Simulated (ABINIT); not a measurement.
# Run report: Ga₂AsP, geometry relaxation (part 2 of 4)

The same run, continued: Ga₂AsP (R3m, 4 atoms in the cell); Kohn-Sham DFT of a periodic cell, PBEsol, JTH PAW PBE v2.0 sp, no spin polarisation (ABINIT 10.8.3); cutoff 544.23 eV, 6×6×6 k-mesh, fermi-dirac of 0.05 eV. The structure derives from a Materials Project entry.

Geometry of the input (Å; fractional positions):
```
1.9651  1.1346  6.4173
-1.9651  1.1346  6.4173
0.0000  -2.2691  6.4173
As 0.8751  0.8751  0.8751
Ga 0.4975  0.4975  0.4975
Ga 0.0024  0.0024  0.0024
P  0.3750  0.3750  0.3750
```

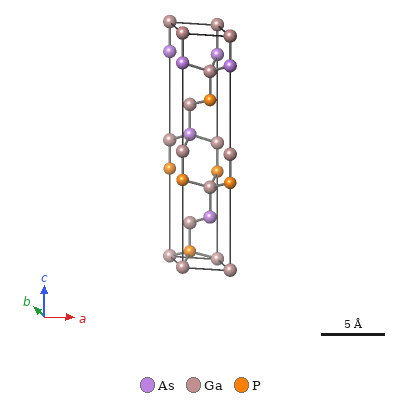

Fig. 1: The input geometry (ball-and-stick view of the cell 3 times as large as that of the calculation, set on its symmetry axes, seen slightly off an axis). An atom can appear more than once, as a periodic image.

**Log, continued**
```
 Cartesian coordinates (xcart) [bohr]
  3.26646228485825E-16  1.12526650377568E-09  3.18269046845509E+01
  2.69325672815273E-16  6.39737283235245E-10  1.80942548414764E+01
  4.11725869127789E-16  3.15373185447407E-12  8.92064981416407E-02
  5.21824814956647E-16  4.82169624714685E-10  1.36376357575522E+01
 Reduced coordinates (xred)
  8.75079844725441E-01  8.75079844725441E-01  8.75079844725441E-01
  4.97501025438634E-01  4.97501025438634E-01  4.97501025438634E-01
  2.45273014501410E-03  2.45273014501399E-03  2.45273014501410E-03
  3.74966409690911E-01  3.74966409690911E-01  3.74966409690911E-01
 Cartesian forces (fcart) [Ha/bohr]; max,rms= 4.61395E-04 2.10541E-04 (free atoms)
 -5.56076982104509E-20 -2.95853895232845E-20  4.16744969863916E-04
  3.02184669634810E-20  1.37984341634564E-19 -2.46347298217941E-04
  8.55495784261447E-20 -3.97816441803304E-20  2.90997196470801E-04
 -6.01603471791748E-20 -6.86173079309488E-20 -4.61394868116777E-04
 Gradient of E wrt nuclear positions in reduced coordinates (gred)
 -5.05237798720962E-03 -5.05237798720962E-03 -5.05237798720962E-03
  2.98657394024771E-03  2.98657394024771E-03  2.98657394024771E-03
 -3.52788380449770E-03 -3.52788380449770E-03 -3.52788380449770E-03
  5.59368785145961E-03  5.59368785145961E-03  5.59368785145961E-03
 Scale of Primitive Cell (acell) [bohr]
  1.28591220099783E+01  1.28591220099783E+01  1.28591220097430E+01
 Real space primitive translations (rprimd) [bohr]
  3.71276433304156E+00  2.14356548750592E+00  1.21234288415273E+01
 -3.71276433304156E+00  2.14356548750592E+00  1.21234288415273E+01
  0.00000000000000E+00 -4.28713097372593E+00  1.21234288415273E+01
 Unitary Cell Volume (ucvol) [Bohr^3]=  5.78909741211107E+02
 Angles (23,13,12)= [degrees]
  3.35634114343336E+01  3.35634114343336E+01  3.35634114345241E+01
 Lengths [Bohr]
  1.28591220099783E+01  1.28591220099783E+01  1.28591220097430E+01
 Stress tensor in cartesian coordinates (strten) [Ha/bohr^3]
  5.17823053616459E-06  0.00000000000000E+00  0.00000000000000E+00
  0.00000000000000E+00  5.17823089093462E-06 -3.20797377400886E-13
  0.00000000000000E+00 -3.20797377400886E-13  7.40764531242250E-06
 Total energy (etotal) [Ha]= -1.71262562297103E+02

 Difference of energy with previous step (new-old):
           Absolute (Ha)=-3.42365E-06
           Relative     =-1.99906E-08

--- Iteration: ( 3/50) Internal Cycle: (1/1)
--------------------------------------------------------------------------------

---SELF-CONSISTENT-FIELD CONVERGENCE--------------------------------------------

--- !BeginCycle
iteration_state: {dtset: 1, itime: 3, icycle: 1, }
solver: {iscf: 17, nstep: 80, nline: 4, wfoptalg: 10, }
tolerances: {tolvrs: 1.00E-10, }
...

     iter   Etot(hartree)      deltaE(h)  residm     nres2
 ETOT  1  -171.26289137150    -1.713E+02 1.538E-01 1.863E-01
 ETOT  2  -171.26260425304     2.871E-04 2.586E-04 1.034E-02
 ETOT  3  -171.26257057297     3.368E-05 8.083E-06 5.025E-03
 ETOT  4  -171.26256670669     3.866E-06 2.805E-06 4.829E-04
 ETOT  5  -171.26256793951    -1.233E-06 5.934E-07 4.195E-05
 ETOT  6  -171.26256807852    -1.390E-07 2.011E-06 1.188E-05
 ETOT  7  -171.26256810478    -2.626E-08 5.192E-07 2.205E-06
 ETOT  8  -171.26256811630    -1.152E-08 1.290E-06 2.710E-07
 ETOT  9  -171.26256811668    -3.773E-10 5.567E-07 2.343E-08
 ETOT 10  -171.26256811676    -8.086E-11 7.620E-07 4.677E-09
 ETOT 11  -171.26256811677    -4.604E-12 6.259E-07 1.709E-09
 ETOT 12  -171.26256811677    -2.302E-12 4.914E-07 2.415E-10
 ETOT 13  -171.26256811677     2.103E-12 7.182E-07 1.076E-10
 ETOT 14  -171.26256811677    -2.984E-12 3.209E-07 1.776E-11

 At SCF step   14       nres2   =  1.78E-11 < tolvrs=  1.00E-10 =>converged.

 Cartesian components of stress tensor (hartree/bohr^3)
  sigma(1 1)= -9.30648903E-07  sigma(3 2)= -3.22264426E-13
  sigma(2 2)= -9.30648547E-07  sigma(3 1)=  0.00000000E+00
  sigma(3 3)= -4.97301987E-07  sigma(2 1)=  0.00000000E+00

--- !ResultsGS
iteration_state: {dtset: 1, itime: 3, icycle: 1, }
comment   : Summary of ground state results
lattice_vectors:
- [  3.7099233,   2.1419252,  12.1101612, ]
- [ -3.7099233,   2.1419252,  12.1101612, ]
- [  0.0000000,  -4.2838504,  12.1101612, ]
lattice_lengths: [  12.84552,   12.84552,   12.84552, ]
lattice_angles: [ 33.574,  33.574,  33.574, ] # degrees, (23, 13, 12)
lattice_volume:   5.7739152E+02
convergence: {deltae: -2.984E-12, res2:  1.776E-11, residm:  3.209E-07, diffor: null, }
etotal    :  -1.71262568E+02
entropy   :   0.00000000E+00
fermie    :   1.40505208E-01
cartesian_stress_tensor: # hartree/bohr^3
- [ -9.30648903E-07,   0.00000000E+00,   0.00000000E+00, ]
- [  0.00000000E+00,  -9.30648547E-07,  -3.22264426E-13, ]
- [  0.00000000E+00,  -3.22264426E-13,  -4.97301987E-07, ]
pressure_GPa:   2.3131E-02
xred      :
- [  8.7514E-01,   8.7514E-01,   8.7514E-01, As]
- [  4.9747E-01,   4.9747E-01,   4.9747E-01, Ga]
- [  2.4920E-03,   2.4920E-03,   2.4920E-03, Ga]
- [  3.7490E-01,   3.7490E-01,   3.7490E-01,  P]
cartesian_forces: # hartree/bohr
- [  8.62983434E-21,   2.84862394E-20,   1.30252908E-04, ]
- [ -6.49108275E-20,  -4.65531860E-22,  -7.66044404E-05, ]
- [  5.45582666E-20,   5.78620381E-20,   2.05412547E-04, ]
- [  1.72272661E-21,  -8.58827456E-20,  -2.59061014E-04, ]
force_length_stats: {min:   7.66044404E-05, max:   2.59061014E-04, mean:   1.67832727E-04, }
...

 Integrated electronic density in atomic spheres:
 ------------------------------------------------
 Atom  Sphere_radius  Integrated_density
    1        2.10392          2.76289389
    2        2.10359         11.09116327
    3        2.10359         11.05950397
    4        1.60765          1.56740061

---OUTPUT-----------------------------------------------------------------------

 Cartesian coordinates (xcart) [bohr]
  6.93507108438744E-16  1.12410634386338E-09  3.17941208584478E+01
  7.71355635740011E-17  6.38994007041267E-10  1.80732426424865E+01
  4.10441014663384E-16  3.20075191995685E-12  9.05364432724355E-02
  5.54119465640010E-17  4.81561898371323E-10  1.36204465503347E+01
 Reduced coordinates (xred)
  8.75136188466334E-01  8.75136188466333E-01  8.75136188466334E-01
  4.97467715801624E-01  4.97467715801624E-01  4.97467715801624E-01
  2.49202417753554E-03  2.49202417753542E-03  2.49202417753554E-03
  3.74904081554507E-01  3.74904081554507E-01  3.74904081554507E-01
 Cartesian forces (fcart) [Ha/bohr]; max,rms= 2.59061E-04 1.04937E-04 (free atoms)
  8.62983434195458E-21  2.84862393856812E-20  1.30252907559777E-04
 -6.49108275142021E-20 -4.65531860431933E-22 -7.66044404003937E-05
  5.45582665597654E-20  5.78620381030561E-20  2.05412546918916E-04
  1.72272661248210E-21 -8.58827456283054E-20 -2.59061014078298E-04
 Gradient of E wrt nuclear positions in reduced coordinates (gred)
 -1.57738370313056E-03 -1.57738370313056E-03 -1.57738370313056E-03
  9.27692119422079E-04  9.27692119422079E-04  9.27692119422079E-04
 -2.48757904908756E-03 -2.48757904908756E-03 -2.48757904908756E-03
  3.13727063279604E-03  3.13727063279604E-03  3.13727063279604E-03
 Scale of Primitive Cell (acell) [bohr]
  1.28455197584348E+01  1.28455197584348E+01  1.28455197581997E+01
 Real space primitive translations (rprimd) [bohr]
  3.70992328269108E+00  2.14192520632085E+00  1.21101611678546E+01
 -3.70992328269108E+00  2.14192520632085E+00  1.21101611678546E+01
  0.00000000000000E+00 -4.28385041135720E+00  1.21101611678546E+01
 Unitary Cell Volume (ucvol) [Bohr^3]=  5.77391523571429E+02
 Angles (23,13,12)= [degrees]
  3.35735330006187E+01  3.35735330006187E+01  3.35735330008091E+01
 Lengths [Bohr]
  1.28455197584348E+01  1.28455197584348E+01  1.28455197581997E+01
 Stress tensor in cartesian coordinates (strten) [Ha/bohr^3]
 -9.30648903253728E-07  0.00000000000000E+00  0.00000000000000E+00
  0.00000000000000E+00 -9.30648546861729E-07 -3.22264426273248E-13
  0.00000000000000E+00 -3.22264426273248E-13 -4.97301986861209E-07
 Total energy (etotal) [Ha]= -1.71262568116770E+02

 Difference of energy with previous step (new-old):
           Absolute (Ha)=-5.81967E-06
           Relative     =-3.39810E-08

--- Iteration: ( 4/50) Internal Cycle: (1/1)
--------------------------------------------------------------------------------

---SELF-CONSISTENT-FIELD CONVERGENCE--------------------------------------------

--- !BeginCycle
iteration_state: {dtset: 1, itime: 4, icycle: 1, }
solver: {iscf: 17, nstep: 80, nline: 4, wfoptalg: 10, }
tolerances: {tolvrs: 1.00E-10, }
...

     iter   Etot(hartree)      deltaE(h)  residm     nres2
 ETOT  1  -171.26256827220    -1.713E+02 2.001E-07 7.298E-05
 ETOT  2  -171.26256826356     8.643E-09 1.303E-07 5.863E-06
 ETOT  3  -171.26256827137    -7.811E-09 1.169E-06 2.849E-07
 ETOT  4  -171.26256827209    -7.250E-10 1.134E-07 5.698E-08
 ETOT  5  -171.26256827215    -6.281E-11 1.256E-06 1.043E-08
 ETOT  6  -171.26256827217    -1.921E-11 1.206E-07 4.536E-09
 ETOT  7  -171.26256827217    -2.842E-14 1.317E-06 4.655E-10
 ETOT  8  -171.26256827217     1.421E-12 1.259E-07 1.767E-10
 ETOT  9  -171.26256827218    -3.467E-12 1.381E-06 8.036E-12

 At SCF step    9       nres2   =  8.04E-12 < tolvrs=  1.00E-10 =>converged.

 Cartesian components of stress tensor (hartree/bohr^3)
  sigma(1 1)= -8.73451350E-07  sigma(3 2)= -3.22261779E-13
  sigma(2 2)= -8.73450993E-07  sigma(3 1)=  0.00000000E+00
  sigma(3 3)= -4.50226540E-07  sigma(2 1)=  0.00000000E+00

--- !ResultsGS
iteration_state: {dtset: 1, itime: 4, icycle: 1, }
comment   : Summary of ground state results
lattice_vectors:
- [  3.7099667,   2.1419503,  12.1100628, ]
- [ -3.7099667,   2.1419503,  12.1100628, ]
- [  0.0000000,  -4.2839005,  12.1100628, ]
lattice_lengths: [  12.84544,   12.84544,   12.84544, ]
lattice_angles: [ 33.574,  33.574,  33.574, ] # degrees, (23, 13, 12)
lattice_volume:   5.7740034E+02
convergence: {deltae: -3.467E-12, res2:  8.036E-12, residm:  1.381E-06, diffor: null, }
etotal    :  -1.71262568E+02
entropy   :   0.00000000E+00
fermie    :   1.40495266E-01
cartesian_stress_tensor: # hartree/bohr^3
- [ -8.73451350E-07,   0.00000000E+00,   0.00000000E+00, ]
- [  0.00000000E+00,  -8.73450993E-07,  -3.22261779E-13, ]
- [  0.00000000E+00,  -3.22261779E-13,  -4.50226540E-07, ]
pressure_GPa:   2.1547E-02
xred      :
- [  8.7514E-01,   8.7514E-01,   8.7514E-01, As]
- [  4.9746E-01,   4.9746E-01,   4.9746E-01, Ga]
- [  2.4985E-03,   2.4985E-03,   2.4985E-03, Ga]
- [  3.7490E-01,   3.7490E-01,   3.7490E-01,  P]
cartesian_forces: # hartree/bohr
- [ -1.27456875E-20,   3.64520011E-20,   1.08001700E-04, ]
- [ -6.68527977E-21,   2.20514417E-20,  -6.79838574E-05, ]
- [  4.08032448E-21,  -1.05409254E-19,   1.79116687E-04, ]
- [  1.53506428E-20,   4.69058112E-20,  -2.19134530E-04, ]
force_length_stats: {min:   6.79838574E-05, max:   2.19134530E-04, mean:   1.43559194E-04, }
...

 Integrated electronic density in atomic spheres:
 ------------------------------------------------
 Atom  Sphere_radius  Integrated_density
    1        2.10392          2.76288661
    2        2.10359         11.09148287
    3        2.10359         11.05956426
    4        1.60765          1.56759706

---OUTPUT-----------------------------------------------------------------------

 Cartesian coordinates (xcart) [bohr]
  3.47010756416143E-16  1.12410338080768E-09  3.17940344423558E+01
  3.00429157210158E-16  6.38984345197079E-10  1.80729944711041E+01
  4.12943066875642E-16  3.20898450203921E-12  9.07692943618627E-02
  4.86438598985857E-16  4.81546730471579E-10  1.36200317431326E+01
 Reduced coordinates (xred)
  8.75140919955664E-01  8.75140919955664E-01  8.75140919955664E-01
  4.97464926524868E-01  4.97464926524868E-01  4.97464926524868E-01
  2.49845372456867E-03  2.49845372456855E-03  2.49845372456866E-03
  3.74895709794899E-01  3.74895709794899E-01  3.74895709794899E-01
 Cartesian forces (fcart) [Ha/bohr]; max,rms= 2.19135E-04 8.96237E-05 (free atoms)
 -1.27456875105081E-20  3.64520011108864E-20  1.08001699989905E-04
 -6.68527977016303E-21  2.20514416871305E-20 -6.79838573963443E-05
  4.08032447800196E-21 -1.05409254030155E-19  1.79116687313861E-04
  1.53506428026691E-20  4.69058112321377E-20 -2.19134529907421E-04
 Gradient of E wrt nuclear positions in reduced coordinates (gred)
 -1.30790736707332E-03 -1.30790736707332E-03 -1.30790736707332E-03
  8.23288781001151E-04  8.23288781001151E-04  8.23288781001152E-04
 -2.16911432806581E-03 -2.16911432806581E-03 -2.16911432806581E-03
  2.65373291413798E-03  2.65373291413798E-03  2.65373291413798E-03
 Scale of Primitive Cell (acell) [bohr]
  1.28454437079953E+01  1.28454437079953E+01  1.28454437077601E+01
 Real space primitive translations (rprimd) [bohr]
  3.70996666615511E+00  2.14195025377548E+00  1.21100627786005E+01
 -3.70996666615511E+00  2.14195025377548E+00  1.21100627786005E+01
  0.00000000000000E+00 -4.28390050626647E+00  1.21100627786005E+01
 Unitary Cell Volume (ucvol) [Bohr^3]=  5.77400336426366E+02
 Angles (23,13,12)= [degrees]
  3.35741419015215E+01  3.35741419015215E+01  3.35741419017120E+01
 Lengths [Bohr]
  1.28454437079953E+01  1.28454437079953E+01  1.28454437077601E+01
 Stress tensor in cartesian coordinates (strten) [Ha/bohr^3]
 -8.73451349544738E-07  0.00000000000000E+00  0.00000000000000E+00
  0.00000000000000E+00 -8.73450993171820E-07 -3.22261779401837E-13
  0.00000000000000E+00 -3.22261779401837E-13 -4.50226539733950E-07
 Total energy (etotal) [Ha]= -1.71262568272176E+02

 Difference of energy with previous step (new-old):
           Absolute (Ha)=-1.55406E-07
           Relative     =-9.07412E-10

--- Iteration: ( 5/50) Internal Cycle: (1/1)
--------------------------------------------------------------------------------

---SELF-CONSISTENT-FIELD CONVERGENCE--------------------------------------------

--- !BeginCycle
iteration_state: {dtset: 1, itime: 5, icycle: 1, }
solver: {iscf: 17, nstep: 80, nline: 4, wfoptalg: 10, }
tolerances: {tolvrs: 1.00E-10, }
...

     iter   Etot(hartree)      deltaE(h)  residm     nres2
 ETOT  1  -171.26256965902    -1.713E+02 1.523E-06 2.994E-03
 ETOT  2  -171.26256861931     1.040E-06 1.333E-06 3.148E-04
 ETOT  3  -171.26256873087    -1.116E-07 2.035E-07 2.482E-05
 ETOT  4  -171.26256872177     9.105E-09 1.406E-06 3.350E-06
 ETOT  5  -171.26256872681    -5.037E-09 2.057E-07 5.454E-07
 ETOT  6  -171.26256872763    -8.225E-10 1.485E-06 1.285E-07
 ETOT  7  -171.26256872774    -1.105E-10 2.132E-07 2.417E-08
 ETOT  8  -171.26256872779    -5.275E-11 1.536E-06 2.545E-09
 ETOT  9  -171.26256872780    -1.268E-11 2.191E-07 4.858E-10
 ETOT 10  -171.26256872780     1.705E-12 1.573E-06 7.633E-11

 At SCF step   10       nres2   =  7.63E-11 < tolvrs=  1.00E-10 =>converged.

 Cartesian components of stress tensor (hartree/bohr^3)
  sigma(1 1)= -1.37009497E-07  sigma(3 2)= -3.22133581E-13
  sigma(2 2)= -1.37009141E-07  sigma(3 1)=  0.00000000E+00
  sigma(3 3)=  2.40615934E-07  sigma(2 1)=  0.00000000E+00

--- !ResultsGS
iteration_state: {dtset: 1, itime: 5, icycle: 1, }
comment   : Summary of ground state results
lattice_vectors:
- [  3.7104143,   2.1422087,  12.1100514, ]
- [ -3.7104143,   2.1422087,  12.1100514, ]
- [  0.0000000,  -4.2844174,  12.1100514, ]
lattice_lengths: [  12.84561,   12.84561,   12.84561, ]
lattice_angles: [ 33.578,  33.578,  33.578, ] # degrees, (23, 13, 12)
lattice_volume:   5.7753913E+02
convergence: {deltae:  1.705E-12, res2:  7.633E-11, residm:  1.573E-06, diffor: null, }
etotal    :  -1.71262569E+02
entropy   :   0.00000000E+00
fermie    :   1.40369073E-01
cartesian_stress_tensor: # hartree/bohr^3
- [ -1.37009497E-07,   0.00000000E+00,   0.00000000E+00, ]
- [  0.00000000E+00,  -1.37009141E-07,  -3.22133581E-13, ]
- [  0.00000000E+00,  -3.22133581E-13,   2.40615934E-07, ]
pressure_GPa:   3.2758E-04
xred      :
- [  8.7517E-01,   8.7517E-01,   8.7517E-01, As]
- [  4.9745E-01,   4.9745E-01,   4.9745E-01, Ga]
- [  2.5377E-03,   2.5377E-03,   2.5377E-03, Ga]
- [  3.7485E-01,   3.7485E-01,   3.7485E-01,  P]
cartesian_forces: # hartree/bohr
- [ -9.54185270E-23,   5.98614021E-21,  -1.74962848E-05, ]
- [ -6.52493164E-21,   1.10706388E-21,  -1.34468400E-05, ]
- [  1.57562726E-21,  -6.22435883E-21,   1.32219120E-05, ]
- [  5.04472291E-21,  -8.68845254E-22,   1.77212128E-05, ]
force_length_stats: {min:   1.32219120E-05, max:   1.77212128E-05, mean:   1.54715624E-05, }
...

 Integrated electronic density in atomic spheres:
 ------------------------------------------------
 Atom  Sphere_radius  Integrated_density
    1        2.10392          2.76212290
    2        2.10359         11.09136442
    3        2.10359         11.05953546
    4        1.60765          1.56605508

---OUTPUT-----------------------------------------------------------------------
```

Cost: the PBEsol cell relaxation behind this (4 atoms in its input) took 13 min on one thread of Intel Xeon 6975P-C (Granite Rapids). Command: `abinit run.abi > log 2>&1`. The host was shared, so the time is rough.
